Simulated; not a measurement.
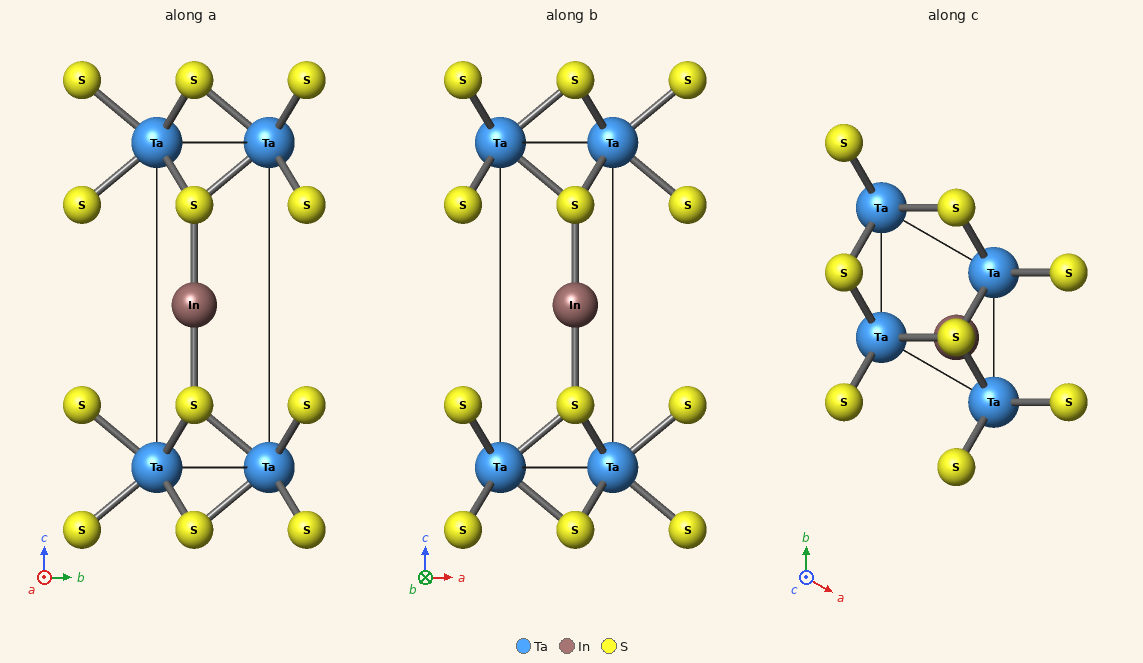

The crystal in a ball-and-stick representation, seen along the a axis, along the b axis and along the c axis. The box is the conventional unit cell; atoms on or close to its faces, edges and corners are drawn wherever they repeat. Some atoms of the next cells are drawn as well.

Bonds shown: In–S up to 3.21 Å, S–Ta up to 3.18 Å (cut-off distances).

The composition is TaInS₂.

> Which atoms are bonded to S?

Three Ta and one In.

> How many neighbours does In have, and of what kind?

Two S in a linear arrangement. Some metal-metal contacts may not be counted.

> What extended units do the bonds make?

The bonds build a three-dimensional framework.

The cell started as a structure listed in the Materials Project. The cell was then strained or its atoms displaced on purpose. It was run through an electronic-structure code as a DFT input.

At this level of theory the cell isn't at rest (stretched, at -4 GPa and forces up to 1.7 eV/Å), so its distances can differ from those at equilibrium, the more so the softer the solid.

Time and hardware: the r2SCAN single point behind this (4 atoms in its input) took 34 s on one thread (processor not recorded). The program was a development build.
